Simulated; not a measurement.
**Molecular dynamics of LiInO$_{2}$ (part 3 of 3)**

The same run, continued: LiInO$_{2}$ (I4₁/amd, 16 atoms in the cell); DFT PBE, scalar-relativistic, plane waves, PAW, no spin polarisation; cutoff 420 eV, 2×2×2 k-mesh, Fermi–Dirac smearing of 0.0388 eV. The structure derives from an entry of the Crystallography Open Database. It belongs to a series of runs on one base structure; here: dynamics (NVT, Langevin thermostat) at 450 K, volume × 1.01.

Geometry of the input (Å; fractional positions):
```
2.1963  -2.1963  -4.6895
2.1963  -2.1963  4.6895
-4.3925  -4.3925  0.0000
Li -0.0000  -0.0000  0.5000
Li 0.5000  0.5000  0.0000
Li 0.5000  0.0000  0.2500
Li 0.0000  0.5000  0.7500
In 0.5000  0.5000  0.5000
In 0.0000  0.0000  0.0000
In 0.0000  0.5000  0.2500
In 0.5000  0.0000  0.7500
O  0.2500  0.7500  0.5000
O  0.7500  0.2500  0.0000
O  0.7500  0.7500  0.2500
O  0.2500  0.2500  0.7500
O  0.2500  0.2500  0.2500
O  0.7500  0.7500  0.7500
O  0.7500  0.2500  0.5000
O  0.2500  0.7500  0.0000
```

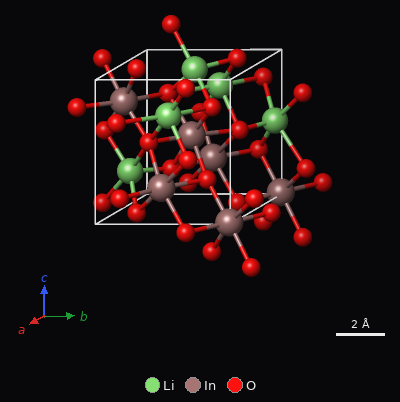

The geometry at step 52 of the log (ball-and-stick view of the cell of the calculation, seen slightly off an axis; bonded neighbours outside the cell are drawn too).

## Trajectory as extended XYZ, continued
```
16
Lattice="2.1963 -2.1963 -4.6895 2.1963 -2.1963 4.6895 -4.3925 -4.3925 0.0000" Properties=species:S:1:pos:R:3:forces:R:3 step=15 time_fs=22.5 energy=-27756.56298 temperature=484.1 pressure_GPa=0.19
Li   -2.2476   -2.1304    0.0593    0.0678  -0.3845  -0.1406
Li    2.2091   -2.2571    0.2107   -0.2420   0.2974  -0.0153
Li    0.2172   -2.2600   -2.2855   -0.4415   0.0793   0.3592
Li   -2.2041   -4.2751    2.4801    0.1410  -0.4815  -0.3248
In   -0.0204   -4.4319    0.0618   -0.5400   0.8103  -0.5355
In   -0.0714    0.0267   -0.0038    1.0261  -0.5265  -0.5469
In   -0.0226   -2.2050    2.3052    0.9825   0.0253  -0.0648
In   -2.1356   -4.4125   -2.3347   -0.4277   0.6482   1.1028
O    -0.0511   -4.3539    2.1891    0.3000   0.0358   0.1850
O     2.1865   -2.2034   -2.4582   -0.0143  -0.2351  -0.4089
O     2.1458   -4.5017   -0.1440    0.5768   0.2537  -0.1319
O    -2.2403   -4.2942   -0.1180    0.4592  -0.1281  -0.4094
O     0.1308   -2.2118    0.0023   -0.2611   0.2532   0.7345
O     0.0050   -6.5799    0.2165   -0.2361  -0.2101  -0.5916
O     0.0239   -4.3970   -2.2567   -0.1258   0.0220   0.4157
O     2.3094   -2.0285    2.4318   -1.2648  -0.4594   0.3725
16
Lattice="2.1963 -2.1963 -4.6895 2.1963 -2.1963 4.6895 -4.3925 -4.3925 0.0000" Properties=species:S:1:pos:R:3:forces:R:3 step=22 time_fs=33.0 energy=-27756.49823 temperature=435.9 pressure_GPa=3.88
Li   -2.2602   -2.1570    0.0637    0.0368  -0.2170  -0.1233
Li    2.1627   -2.1947    0.3118   -0.0613   0.1577  -0.0596
Li    0.1976   -2.2658   -2.1942   -0.1922  -0.0054   0.2637
Li   -2.1606   -4.2933    2.5010   -0.0216  -0.4041  -0.2433
In   -0.0378   -4.4395    0.0964    0.0787   0.5955  -1.8109
In   -0.0936    0.0365   -0.0215    0.7427  -0.5616  -0.3413
In   -0.0274   -2.2075    2.2911    0.8582   0.2578   0.1912
In   -2.1104   -4.4117   -2.3104   -0.7620   0.1749   0.5023
O    -0.0446   -4.3398    2.1110    0.3200  -0.4013   1.4539
O     2.2010   -2.2580   -2.5612   -0.3438   0.7479   0.2421
O     2.1291   -4.5208   -0.2543    0.4734   0.0516   0.6773
O    -2.2045   -4.2579   -0.2139    0.1295  -0.1618   0.3785
O     0.1647   -2.1896    0.1137   -0.2958   0.0858  -0.2873
O    -0.0079   -6.6136    0.2782   -0.2312   0.2335  -0.7781
O     0.0417   -4.4300   -2.1797   -0.5199   0.1223   0.0658
O     2.2373   -1.9692    2.5003   -0.2117  -0.6757  -0.1312
16
Lattice="2.1963 -2.1963 -4.6895 2.1963 -2.1963 4.6895 -4.3925 -4.3925 0.0000" Properties=species:S:1:pos:R:3:forces:R:3 step=29 time_fs=43.5 energy=-27756.14536 temperature=259.1 pressure_GPa=6.69
Li   -2.2515   -2.2456    0.0288   -0.0541   0.1921  -0.1426
Li    2.1359   -2.1177    0.3808    0.1521  -0.0723  -0.1240
Li    0.1316   -2.2759   -2.0838    0.0040  -0.0417   0.0383
Li   -2.1126   -4.3643    2.5098   -0.1910  -0.0929  -0.0428
In   -0.0466   -4.4429    0.1147    0.9389   0.1363  -1.8315
In   -0.0968    0.0352   -0.0354    0.2319  -0.5268   0.1790
In   -0.0271   -2.2074    2.2739    0.1543   0.3124   1.0626
In   -2.0936   -4.4212   -2.2907   -0.9186  -0.3065  -0.7651
O    -0.0061   -4.3569    2.1249    0.2263  -0.5801   1.4848
O     2.2069   -2.2819   -2.6314   -0.5375   1.1941   0.8441
O     2.1503   -4.5113   -0.3120   -0.0675  -0.2203   1.1952
O    -2.1611   -4.2348   -0.2670   -0.4259  -0.1937   1.3446
O     0.1760   -2.1840    0.2011   -0.2590  -0.1448  -1.4218
O    -0.0446   -6.6480    0.2813   -0.1096   0.8616  -0.3425
O     0.0205   -4.4812   -2.0827   -0.1075   0.1923  -0.4737
O     2.1439   -1.9538    2.5763    0.9631  -0.7099  -1.0048
16
Lattice="2.1963 -2.1963 -4.6895 2.1963 -2.1963 4.6895 -4.3925 -4.3925 0.0000" Properties=species:S:1:pos:R:3:forces:R:3 step=37 time_fs=55.5 energy=-27756.23817 temperature=369.9 pressure_GPa=5.78
Li   -2.2466   -2.3348   -0.0525   -0.1677   0.6158  -0.2005
Li    2.1210   -2.0314    0.4472    0.3798  -0.2948  -0.2588
Li    0.0837   -2.2751   -1.9777    0.0101  -0.0261  -0.2080
Li   -2.1110   -4.4493    2.5035   -0.1359   0.2957   0.1937
In   -0.0480   -4.4443    0.1193    1.6761  -0.1120  -0.2467
In   -0.0874    0.0142   -0.0383   -0.2196   0.2390   0.4125
In   -0.0260   -2.1972    2.2686   -0.4114   0.1369   1.6585
In   -2.0944   -4.4390   -2.2841   -0.6193  -0.3372  -1.2521
O     0.0431   -4.4245    2.2604    0.0495   0.0905  -0.0444
O     2.1425   -2.2069   -2.6327   -0.2824   0.1130   0.8016
O     2.1734   -4.5000   -0.2882   -0.2496  -0.1868   0.7602
O    -2.1259   -4.2493   -0.2516   -1.0300  -0.3189   1.6038
O     0.1837   -2.1853    0.1952   -0.2727  -0.2108  -1.0889
O    -0.0703   -6.6093    0.2465    0.0310   0.2021  -0.0107
O     0.0177   -4.5371   -2.0112    0.1730   0.2516  -1.0628
O     2.1204   -2.0022    2.5751    1.0691  -0.4578  -1.0576
16
Lattice="2.1963 -2.1963 -4.6895 2.1963 -2.1963 4.6895 -4.3925 -4.3925 0.0000" Properties=species:S:1:pos:R:3:forces:R:3 step=44 time_fs=66.0 energy=-27756.46403 temperature=456.4 pressure_GPa=2.43
Li   -2.2568   -2.3493   -0.1803   -0.1266   0.6026  -0.0855
Li    2.1874   -1.9440    0.4599    0.1132  -0.5063  -0.3727
Li    0.0392   -2.2605   -1.9312    0.0606   0.0137  -0.3827
Li   -2.1020   -4.4882    2.5062   -0.0729   0.3964   0.1923
In   -0.0370   -4.4558    0.1244    1.6514   0.3996   0.0943
In   -0.0758   -0.0077   -0.0346   -0.4373   0.5970   0.3758
In   -0.0330   -2.1788    2.2778   -0.2148   0.0248   1.3003
In   -2.0971   -4.4616   -2.2923   -0.2830   0.0546  -0.4081
O     0.0930   -4.4793    2.3800   -0.1719   0.5847  -0.6090
O     2.0538   -2.1370   -2.5648    0.0902  -1.0898  -0.0034
O     2.1600   -4.4679   -0.2183    0.2634  -0.2100  -0.0906
O    -2.1441   -4.2897   -0.1392   -0.8640  -0.3328   0.5945
O     0.1897   -2.2003    0.1166   -0.3653  -0.0047   0.2134
O    -0.0647   -6.5617    0.2023    0.0864  -0.7309   0.0465
O     0.0260   -4.5528   -2.0203    0.1146   0.1633  -0.8159
O     2.1828   -2.0940    2.4935    0.1559   0.0377  -0.0493
16
Lattice="2.1963 -2.1963 -4.6895 2.1963 -2.1963 4.6895 -4.3925 -4.3925 0.0000" Properties=species:S:1:pos:R:3:forces:R:3 step=52 time_fs=78.0 energy=-27756.32712 temperature=421.0 pressure_GPa=-0.41
Li   -2.2741   -2.2502   -0.3283   -0.0256   0.0972   0.4815
Li    2.3062   -1.9166    0.3894   -0.4446  -0.6669  -0.1713
Li    0.0089   -2.2691   -1.9343    0.0889   0.0870  -0.4273
Li   -2.1069   -4.5054    2.5249   -0.0042   0.3028  -0.1015
In   -0.0128   -4.4692    0.1231    0.8498   1.0062   0.0896
In   -0.0740   -0.0268   -0.0251   -0.0516   0.2367   0.3250
In   -0.0445   -2.1561    2.3109    0.2971  -0.2048   0.5053
In   -2.1064   -4.4912   -2.3034   -0.1416   0.1174   0.2186
O     0.1179   -4.4982    2.4527   -0.3147   0.4681  -0.9921
O     1.9619   -2.1689   -2.4883    0.5737  -0.8850  -0.4099
O     2.1679   -4.4609   -0.1312    0.2788  -0.3325  -0.7845
O    -2.2217   -4.3622    0.0392    0.1803   0.0097  -0.5317
O     0.1916   -2.2313    0.0658   -0.5259   0.0042   0.9192
O    -0.0440   -6.5755    0.1465    0.0768  -0.6638   0.1154
O     0.0286   -4.5308   -2.0800   -0.2129  -0.0660   0.0546
O     2.2576   -2.1938    2.4203   -0.6242   0.4896   0.7090
16
Lattice="2.1963 -2.1963 -4.6895 2.1963 -2.1963 4.6895 -4.3925 -4.3925 0.0000" Properties=species:S:1:pos:R:3:forces:R:3 step=59 time_fs=88.5 energy=-27756.13984 temperature=355.1 pressure_GPa=-1.51
Li   -2.2963   -2.1611   -0.3719    0.0947  -0.2288   0.6620
Li    2.3466   -1.9900    0.3154   -0.6334  -0.5057   0.0318
Li    0.0261   -2.2933   -2.0089   -0.1776   0.2005  -0.1963
Li   -2.1319   -4.4811    2.5000    0.1027   0.0888  -0.2936
In    0.0148   -4.4654    0.1220    0.0501   0.7822   0.1809
In   -0.0757   -0.0405   -0.0144    0.4824  -0.3346   0.1152
In   -0.0585   -2.1430    2.3494    0.7116  -0.8764  -0.1424
In   -2.1137   -4.5197   -2.3093   -0.3977   0.1485   0.3744
O     0.1141   -4.4742    2.4470   -0.3199   0.0895  -1.0865
O     1.9140   -2.2569   -2.4350    0.9186   0.2745  -0.5170
O     2.1898   -4.4869   -0.0890   -0.1550  -0.2826  -0.9158
O    -2.2663   -4.4333    0.1440    0.7253   0.0612  -0.9504
O     0.1528   -2.2611    0.0667   -0.4731  -0.0293   0.9016
O    -0.0311   -6.6484    0.0993    0.0804   0.2821   0.2642
O     0.0089   -4.5144   -2.1487   -0.3519  -0.2344   0.7036
O     2.2841   -2.2573    2.3964   -0.6575   0.5646   0.8682
16
Lattice="2.1963 -2.1963 -4.6895 2.1963 -2.1963 4.6895 -4.3925 -4.3925 0.0000" Properties=species:S:1:pos:R:3:forces:R:3 step=66 time_fs=99.0 energy=-27756.18801 temperature=422.1 pressure_GPa=-0.86
Li   -2.3015   -2.1064   -0.3464    0.1895  -0.5745   0.3647
Li    2.2891   -2.1210    0.2143   -0.3844  -0.0837   0.2185
Li    0.0611   -2.2950   -2.1109   -0.4974   0.2587  -0.0168
Li   -2.1662   -4.4392    2.4336    0.1791  -0.1147  -0.3496
In    0.0433   -4.4539    0.1192   -0.7681   0.2070   0.2642
In   -0.0697   -0.0592   -0.0086    0.9926  -0.5948  -0.0472
In   -0.0706   -2.1438    2.3900    0.8269  -1.7829  -0.6936
In   -2.1195   -4.5407   -2.3113   -1.0022   0.4346   0.3480
O     0.1105   -4.4396    2.3560   -0.3148  -0.2754  -0.3856
O     1.9404   -2.3263   -2.4184    0.7400   1.3352  -0.3789
O     2.2113   -4.5406   -0.0989   -0.4792   0.0450  -0.5998
O    -2.2758   -4.4994    0.1859    0.6810  -0.0381  -1.1440
O     0.0664   -2.3040    0.1246   -0.1809   0.2634   0.4625
O    -0.0172   -6.7000    0.0776   -0.0025   0.7104   0.4239
O    -0.0404   -4.5193   -2.1767    0.1669  -0.1821   0.9078
O     2.2545   -2.3039    2.4306   -0.1464   0.3919   0.6258
16
Lattice="2.1963 -2.1963 -4.6895 2.1963 -2.1963 4.6895 -4.3925 -4.3925 0.0000" Properties=species:S:1:pos:R:3:forces:R:3 step=74 time_fs=111.0 energy=-27756.27556 temperature=500.9 pressure_GPa=1.28
Li   -2.2673   -2.1463   -0.2807    0.0722  -0.5981   0.2374
Li    2.1686   -2.2969    0.1511    0.1349   0.4724   0.2262
Li    0.0667   -2.2711   -2.2081   -0.3737   0.2027   0.0105
Li   -2.1527   -4.4147    2.2766    0.0410  -0.1834  -0.2099
In    0.0666   -4.4300    0.1144   -1.3594  -0.8747  -0.5575
In   -0.0571   -0.0878   -0.0032    1.2973  -0.1919   0.0782
In   -0.0732   -2.1640    2.4304    0.6450  -1.3911  -1.3767
In   -2.1325   -4.5489   -2.3033   -1.1674   0.6078   0.1821
O     0.0742   -4.4010    2.1921   -0.0919  -0.7599   1.2406
O     2.0630   -2.3174   -2.4163    0.0112   0.8240  -0.1888
O     2.2271   -4.6048   -0.1690   -0.5720   0.3949   0.4066
O    -2.2641   -4.5798    0.1738    0.3409   0.1057  -1.2346
O    -0.0482   -2.3278    0.2170    0.1023   0.6971  -0.1679
O    -0.0094   -6.7114    0.1114    0.0590   0.3629   0.5224
O    -0.0694   -4.5285   -2.1315    0.6112   0.1631   0.6619
O     2.2153   -2.3495    2.4889    0.2494   0.1687   0.1696
16
Lattice="2.1963 -2.1963 -4.6895 2.1963 -2.1963 4.6895 -4.3925 -4.3925 0.0000" Properties=species:S:1:pos:R:3:forces:R:3 step=81 time_fs=121.5 energy=-27756.23725 temperature=465.9 pressure_GPa=3.50
Li   -2.2157   -2.2649   -0.1901   -0.1270  -0.1640   0.1740
Li    2.1312   -2.3806    0.1299    0.4578   0.6903   0.0908
Li    0.0331   -2.1957   -2.2579   -0.1748  -0.0844   0.0062
Li   -2.1191   -4.4113    2.1111   -0.1252  -0.1169   0.1150
In    0.0752   -4.4104    0.1132   -1.3412  -1.3890  -1.2857
In   -0.0395   -0.1146    0.0067    0.9118   0.3931   0.3636
In   -0.0617   -2.1872    2.4508    0.3416  -0.4263  -1.5897
In   -2.1545   -4.5492   -2.3010   -0.5204   0.8581   0.2500
O     0.0278   -4.4092    2.1218    0.0594  -0.7691   2.1362
O     2.1743   -2.2549   -2.4084   -0.3406  -0.6805  -0.2209
O     2.2070   -4.6378   -0.2169   -0.1006   0.4538   1.3699
O    -2.2384   -4.6359    0.0787    0.0117   0.4188  -0.8207
O    -0.1403   -2.2981    0.2980    0.2591   0.4399  -0.5344
O    -0.0245   -6.7064    0.1839    0.1716  -0.1727   0.3619
O    -0.0597   -4.5272   -2.0293    0.4712   0.3930  -0.1285
O     2.2090   -2.3924    2.5413    0.0453   0.1558  -0.2880
```

## Results in brief

```json
{"quantity": "outcome", "value": "finished"}
{"quantity": "mean temperature over the second half", "value": "445 K"}
{"quantity": "trajectory", "value": "81 steps, 121.5 fs"}
{"quantity": "ensemble", "value": "nvt_langevin"}
{"quantity": "temperature in the input", "value": "450.0 K"}
{"quantity": "time step", "value": "1.5 fs"}
{"quantity": "space group of the start (tolerance 0.01 Å)", "value": "I4₁/amd (141)"}
{"quantity": "electrons treated", "value": "112"}
{"quantity": "potential energy (free energy of the electrons) (last step)", "value": "−27756.2372 eV"}
{"quantity": "Fermi energy (last step)", "value": "8.835 eV"}
{"quantity": "pressure (without the kinetic term) (last step)", "value": "2.93 GPa"}
{"quantity": "largest force (length of the vector) (last step)", "value": "2.320 eV/Å"}
{"quantity": "hardware", "value": "4 threads of Arm Neoverse N1, 90 GiB of memory available, shared host"}
{"quantity": "wall time", "value": "2.8 min (CPU time 10 min)"}
{"quantity": "peak memory", "value": "0.63 GiB"}
```

The k-point mesh is coarse (a preliminary or cheap run), so energies and forces are approximate. The program warns: the SCF threshold is looser than advised for the printed stress. So short a trajectory is not equilibrated. The logged temperature at the start can lie below the typed one, since it is counted over all degrees of freedom.
